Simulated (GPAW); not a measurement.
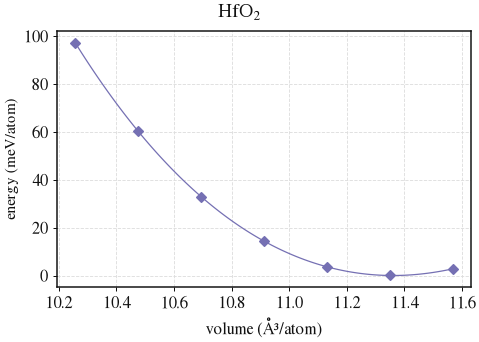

Plotted: energy against volume for HfO₂, space group P4_2/nmc (No. 137).

Structure:
```xyz
6
Lattice="3.5580 0.0000 0.0000 0.0000 3.5580 0.0000 0.0000 0.0000 5.1719" Properties=species:S:1:pos:R:3 pbc="T T T"
Hf    0.0000    0.0000    0.0000
Hf    1.7790    1.7790    2.5859
O     0.0000    1.7790    1.0199
O     1.7790    0.0000    1.5660
O     1.7790    0.0000    4.1519
O     0.0000    1.7790    3.6059
```

Calculation (GPAW 26.7.0): PAW DFT in plane waves, on a grid or in atomic orbitals, no spin polarisation; energies at scaled volumes of the given cell, shape and fractions fixed, counted from the fit's minimum, third-order Birch-Murnaghan fit. Level: PBE.

- k mesh: 5×5×4
- occupations: Fermi–Dirac
- smearing width: 0.05 eV
- potentials: GPAW PAW data sets (gpaw data 1.2.1)
- wave cutoff: 800 eV
- program settings: basis pw

From this curve and the settings, what does the calculation give for the pressure at the same points?

The pressure falls from 30.74 GPa at volume 10.26 Å³/atom to −4.38 GPa at 11.57 Å³/atom, and changes sign near 11.35 Å³/atom.

```
volume (Å³/atom)  pressure (GPa)
           10.26           30.74
           10.48           23.29
           10.69           16.57
           10.91           10.51
           11.13            5.03
           11.35            0.09
           11.57           -4.38
```

Limits of the calculation: the atomic fractions, and in a volume scan the shape, are frozen while scaling, which makes layered, chain and framework solids too stiff.

The PBE equation of state behind this (6 atoms in its input) took 5.2 min (wall time) on one thread of Arm Neoverse V2. The host was shared with other jobs, which can slow a run.
